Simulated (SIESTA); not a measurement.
**A series of single points on PbSe**

System: PbSe (Fm-3m, 2 atoms in the cell).
Method: Kohn-Sham DFT of a periodic cell, LDA, PseudoDojo 0.4 standard, converted to PSML, no spin polarisation (SIESTA 5.4.2).

The 7 runs differ only in the geometry, by an even scaling of the cell at fixed fractional positions. The structure derives from an entry of the Crystallography Open Database.

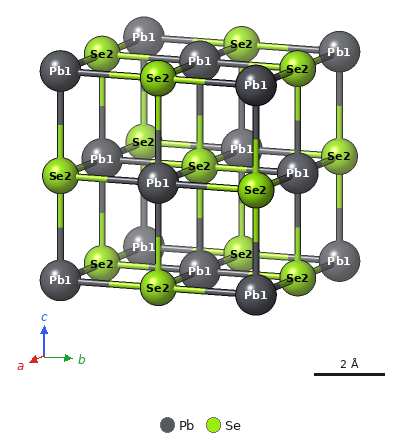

Figure 1. The structure of run 4 (ball-and-stick view of the cell 4 times as large as that of the calculation, set on its symmetry axes, seen slightly off an axis; atoms are numbered from 1 in the order of the input).

### Input of run 4
```
SystemName                      Clausthalite
SystemLabel                     PbSe
NumberOfSpecies                 2
NumberOfAtoms                   2
%block ChemicalSpeciesLabel
  1  82 Pb
  2  34 Se
%endblock ChemicalSpeciesLabel

LatticeConstant                 1.0 Ang
%block LatticeVectors
     0.0000000000     3.0606500000     3.0606500000
     3.0606500000     0.0000000000     3.0606500000
     3.0606500000     3.0606500000     0.0000000000
%endblock LatticeVectors
AtomicCoordinatesFormat         Fractional
%block AtomicCoordinatesAndAtomicSpecies
     0.0000000000     0.0000000000     0.0000000000  1  Pb
     0.5000000000     0.5000000000     0.5000000000  2  Se
%endblock AtomicCoordinatesAndAtomicSpecies

%block kgrid.MonkhorstPack
    8   0   0  0.0
    0   8   0  0.0
    0   0   8  0.0
%endblock kgrid.MonkhorstPack
XC.Functional                   LDA
XC.Authors                      PW92
PAO.BasisSize                   DZP
PAO.EnergyShift                 0.003 Ry
Mesh.Cutoff                     500 Ry
OccupationFunction              FD
ElectronicTemperature           0.05 eV
MaxSCFIterations                120
SCF.MustConverge                false
SCF.Mixer.Method                Pulay
SCF.Mixer.Weight                0.25
SCF.Mixer.History               8
SCF.DM.Tolerance                5.0e-05
SCF.H.Tolerance                 1.0e-03 eV
WriteForces                     true
Charge.Mulliken                 end
%block PAO.Basis
  Pb 4
  n=6 0 2
    6.142 0.000
  n=6 1 2
    8.773 0.000
  n=5 2 2
    4.164 0.000
  n=6 2 1
    8.773
  Se 4
  n=4 0 2
    5.129 0.000
  n=4 1 2
    6.695 0.000
  n=3 2 2
    2.657 0.000
  n=4 2 1
    6.695
%endblock PAO.Basis
```

Command:
```bash
siesta PbSe.fdf > PbSe.out 2>&1
```

Lattice vectors (Å) and fractional positions of run 4:
```
   0.000000    3.060650    3.060650
   3.060650    0.000000    3.060650
   3.060650    3.060650    0.000000
Pb  0.000000  0.000000  0.000000
Se  0.500000  0.500000  0.500000
```

Run 6 differs from it as follows:
```diff
-     0.0000000000     3.0606500000     3.0606500000
-     3.0606500000     0.0000000000     3.0606500000
-     3.0606500000     3.0606500000     0.0000000000
+     0.0000000000     3.1009263293     3.1009263293
+     3.1009263293     0.0000000000     3.1009263293
+     3.1009263293     3.1009263293     0.0000000000
```

### Results, with one run withheld

| run | volume per atom (Å³) | free energy per atom, from the lowest run given (meV) | pressure (GPa) | gap on the mesh (eV) |
| --- | --- | --- | --- | --- |
| 1 | 26.951 | 12.23 | 3.09 | 0.06 |
| 2 | 27.524 | 3.77 | 1.68 | 0.14 |
| 3 | 28.097 | 0.00 | 0.46 | 0.21 |
| 4 | 28.671 | 0.51 | −0.72 | 0.28 |
| 5 | 29.244 | 4.96 | −1.72 | 0.34 |
| 6 | 29.818 | ? | ? | ? |
| 7 | 30.391 | 23.74 | −3.45 | 0.45 |

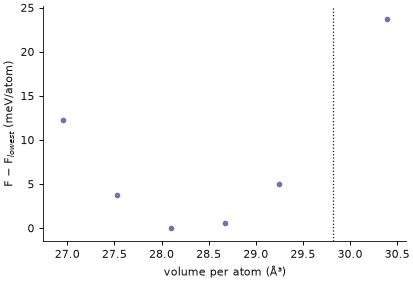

Figure 2. Free energy per atom of the runs given; the dotted line marks run 6.

What should run 6 give?

A cubic polynomial in V^(−2/3) (the Birch–Murnaghan form), fitted to the 6 runs given, misses them by at most 0.04 meV per atom. With x = V^(−2/3) − 0.10732 Å⁻², it reads F = −0.1533 − 674.86 x + 9.7161e+05 x² + 1.123e+06 x³ (meV per atom). At run 6 it gives 12.79 meV per atom, and the run itself gives 12.83. The slope of the fit gives a pressure −dF/dV of −2.64 GPa there, and the run prints −2.64 GPa. The fit has its minimum at 28.306 Å³ per atom, where V d²F/dV² gives 56.7 GPa: the bulk modulus at this level, since symmetry fixes the shape and the positions. The gap on the mesh goes, without turning, from 0.06 eV in run 1 to 0.45 eV in run 7; run 6 has 0.40 eV. These are gaps of this functional on this mesh, which can miss the band edges; they aren't the measured gap.

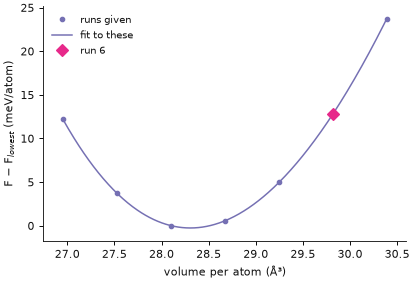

Figure 3. The fit and the withheld run.

### Some lines of the output (run 6)
```
[...]
outcell: Cell volume (Ang**3)        :     59.6354
stepf: Fermi-Dirac step function
siesta: Etot    =     -5209.269070
siesta: FreeEng =     -5209.269084
        iscf     Eharris(eV)        E_KS(eV)     FreeEng(eV)     dDmax    Ef(eV) dHmax(eV)
siesta: E_KS(eV) =            -5209.6545
siesta: E_KS - E_eggbox =     -5209.6545
siesta: Etot    =     -5209.654485
siesta: FreeEng =     -5209.654628
siesta:         Fermi =      -4.665911
siesta: Cell volume =         59.635428 Ang**3
    Orbital volume contribution        =           2.206185 eV
```

Notes: Points of doubt noted for this run: mulliken charges of long orbitals. Spin–orbit coupling is left out, which matters for Pb. With a small basis of atomic orbitals these values can differ much from converged plane-wave results.

Cost: 7 timed runs behind this (LDA single point; inputs of 2 atoms) took 35 to 38 s of wall time each (median 36 s), on one thread of Arm Neoverse V1. The hosts were shared with other jobs, which can slow a run.
